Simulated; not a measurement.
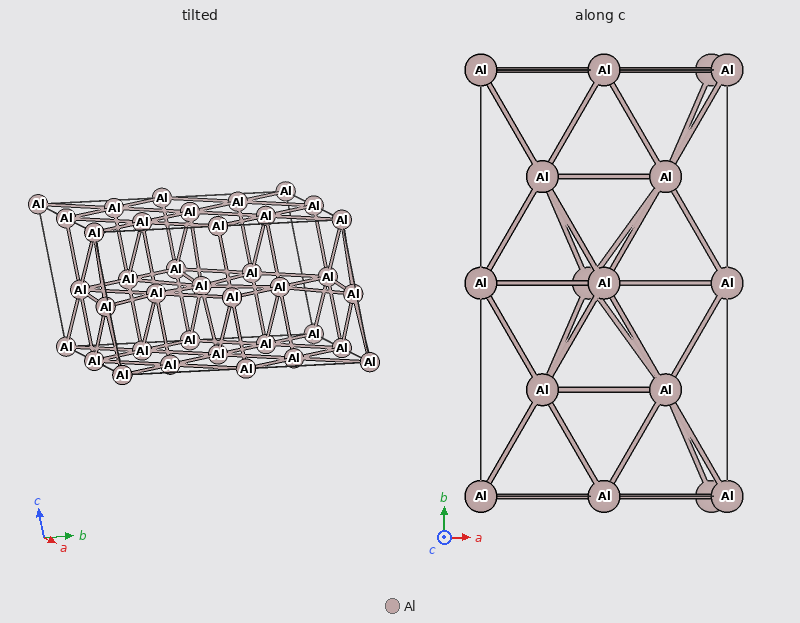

Ball-and-stick model, viewed slightly off an axis and along the c axis. One conventional unit cell is framed, with atoms on its boundary repeated.

The cell is given by a = 6.426 Å, b = 9.087 Å, c = 5.565 Å, α = 90.00°, β = 125.26°, γ = 90.00°.

Bonds shown: Al–Al up to 2.97 Å (cut-off distances).

Question: What is the cell content?

Answer: 16 (aluminium), counting shared atoms by their share.

Question: Give the crystal system and centring.

Answer: Base-centred monoclinic.

Question: Determine the space group.

Answer: Cm (No. 8).

It goes back to a structure listed in the Materials Project. The cell was then strained or its atoms displaced on purpose. The program was used for an electronic-structure calculation on it.

At this level of theory the cell isn't at rest (force components up to 1.4 eV/Å), so its distances can differ from those at equilibrium, the more so the softer the solid.

Timing: the PBEsol single point behind this (8 atoms in its input) needed 67 s on 2 threads of Arm Neoverse V2, with a peak memory of 1.8 GiB. The host was shared, and the program was a development build.
